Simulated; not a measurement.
Start from this file.

```cif
data_structure
_symmetry_space_group_name_H-M 'P 1'
_symmetry_Int_Tables_number 1
_cell_length_a 3.2332
_cell_length_b 3.2332
_cell_length_c 5.3676
_cell_angle_alpha 90.000
_cell_angle_beta 90.000
_cell_angle_gamma 90.000
_cell_volume 56.11
loop_
_atom_site_label
_atom_site_type_symbol
_atom_site_fract_x
_atom_site_fract_y
_atom_site_fract_z
_atom_site_occupancy
Y1 Y 0.00000 0.00000 0.00000 1
Y2 Y 0.50000 0.50000 0.50000 1
```

### What crystal do these data define?

The element is yttrium. Space group: I4/mmm (No. 139). Lattice: body-centred tetragonal. The cell holds two atoms. The coordination shell of Y holds twelve Y in a distorted cuboctahedral arrangement at 3.23 to 3.53 Å. The bonds build a three-dimensional framework.

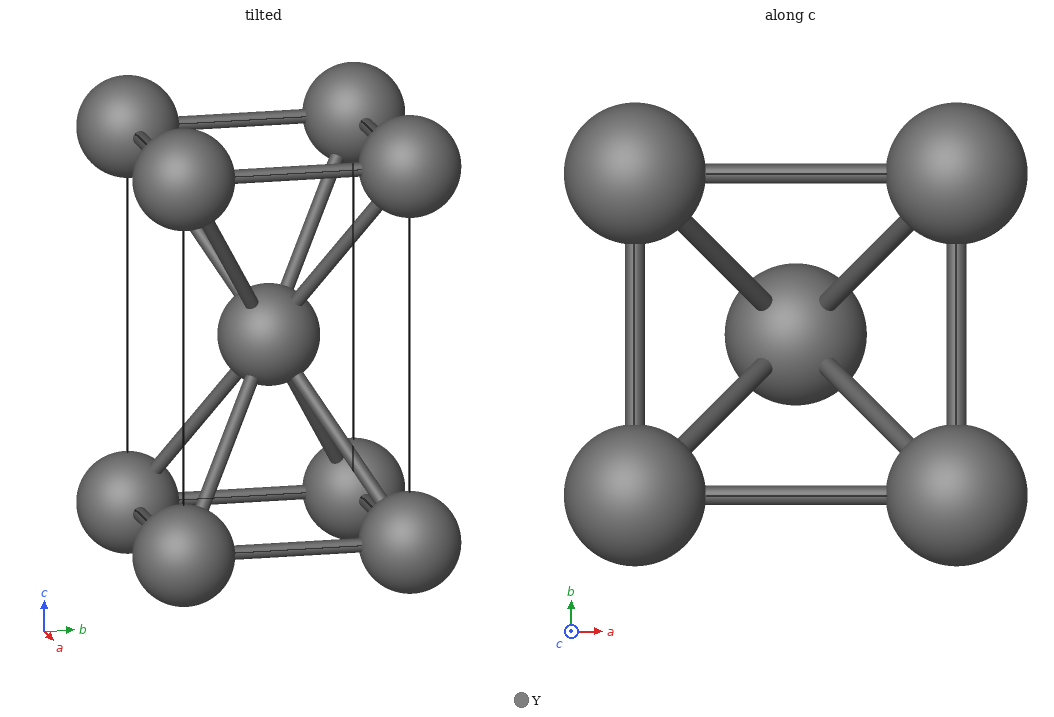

Ball-and-stick drawing of the structure, looking slightly off an axis and along the c axis. Lines trace the edges of the conventional unit cell.

It derives from a structure as deposited in the Crystallography Open Database. The cell was then strained or its atoms displaced on purpose. An electronic-structure calculation with the program was run on it.

At this level of theory the run's own cell isn't at rest (compressed, at 8 GPa), so its distances can differ from those at equilibrium, the more so the softer the solid.

The r2SCAN single point behind this took 25 s of wall time on one thread of Arm Neoverse N1, with a peak memory of 0.45 GiB. Launch command: `dft run input.yaml --threads 1 --pin off --max-ram 2560MiB --backend cpu --events-out ev --progress --plain --runs-dir out`. The host was shared, so the time is rough. The program was a development build.
